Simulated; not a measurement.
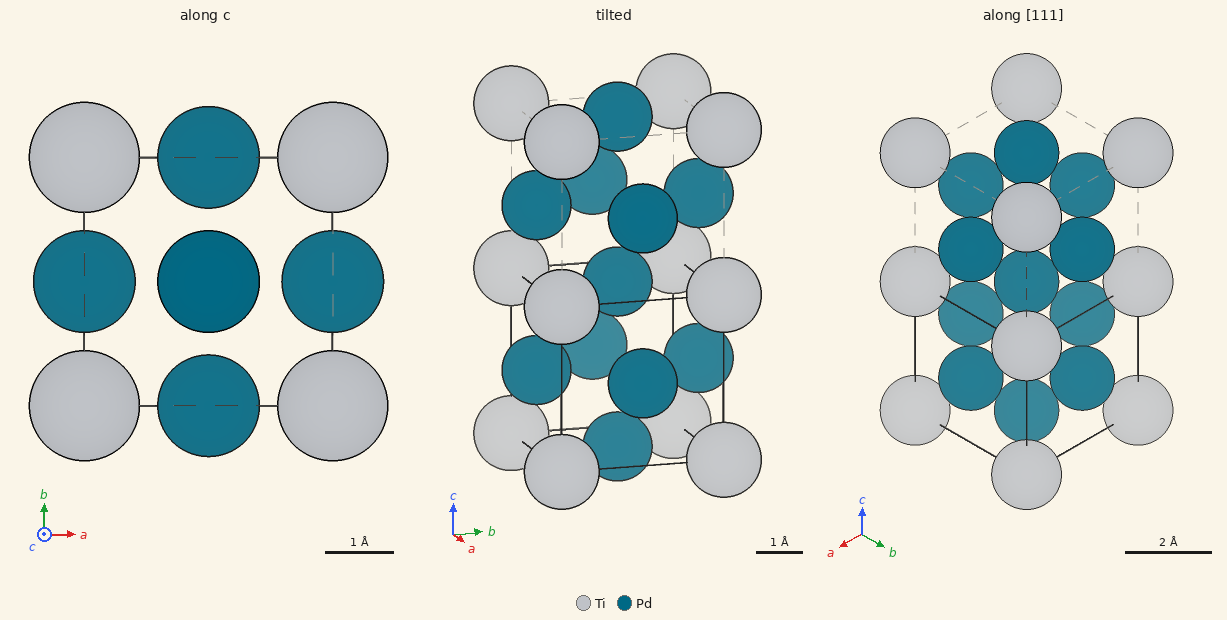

Spheres-only model, viewed along the c axis, slightly off an axis and along [111]. The structure is repeated 1×1×2 times; solid lines mark one conventional unit cell. Cell: a = 3.697 Å, b = 3.697 Å, c = 3.697 Å, α = 90.00°, β = 90.00°, γ = 90.00°.

Explain the picture.

The solid is TiPd3. The lattice is primitive cubic and the space group Pm-3m (No. 221). The structure is of the kind named Cu₃Au (L1₂) type. The cell has 4 atoms, namely 1 Ti, 3 Pd. The Ti atoms are each bonded to twelve Pd in a cuboctahedral arrangement at about 2.6 Å. The coordination shell of Pd holds eight Pd and four Ti in a cuboctahedral arrangement (about 2.6 Å to Pd, 2.6 Å to Ti).

The structure was taken from a structure as deposited in the Crystallography Open Database. The cell was then strained or its atoms displaced on purpose. It went into a calculation with the program.

At this level of theory the cell isn't at rest (compressed, at 51 GPa), so its distances can differ from those at equilibrium, the more so the softer the solid.

Time and hardware: the PBE single point behind this (4 atoms in its input) took 4.8 s of wall time on one thread (processor not recorded). Launch command: `dft run input.yaml --threads 1 --pin off --max-ram 1331MiB --backend cpu --events-out ev --progress --plain --runs-dir out`. The program was a development build.
